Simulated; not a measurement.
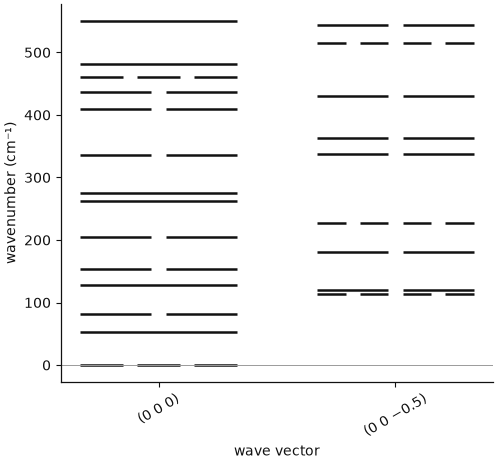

Plotted: phonon frequencies at several wave vectors (in fractions of the reciprocal vectors of the given cell) for ZnO, space group P4_2/mnm (No. 136). Imaginary frequencies are drawn as negative.

Structure:
```
CELL_PARAMETERS angstrom
5.60885 0.00000 0.00000
0.00000 5.60885 0.00000
0.00000 0.00000 3.27893
ATOMIC_POSITIONS crystal
Zn 0.18167 0.18167 0.50000
Zn 0.81833 0.81833 0.50000
Zn 0.68167 0.31833 0.00000
Zn 0.31833 0.68167 0.00000
O 0.81844 0.18156 0.50000
O 0.18156 0.81844 0.50000
O 0.68156 0.68156 0.00000
O 0.31844 0.31844 0.00000
```

Method: harmonic phonon frequencies at the irreducible points of a q mesh with atoms at rest in the given cell, q in fractions of the reciprocal cell vectors, no long-range term at q = 0, imaginary frequencies are negative, the first points where there are many; plane waves with PAW datasets. Level: PBE, no spin polarisation.

wave cutoff 420 eV; k mesh 6×6×8; occupations fixed; pressure 0 GPa; phonon method linear response; q mesh 1×1×2.

> Is the structure dynamically stable by these modes?

No frequency is imaginary, so the structure is stable to these displacements at the wave vectors computed.

> Where does the highest mode lie?

The highest mode among the wave vectors computed lies at 550.4 cm⁻¹, at (0 0 0) (at the zone centre itself the field of polar modes is left out).

Caveats: response not fully shown to be converged on the k mesh.

The PBE phonon run behind this took 34 min on one thread of Arm Neoverse V1, with a peak memory of 2.3 GiB. Launch command: `dft run input.yaml --threads 1 --pin off --max-ram 2560MiB --backend cpu --events-out ev --progress --plain --runs-dir out`. The host was shared, and the program was a development build.
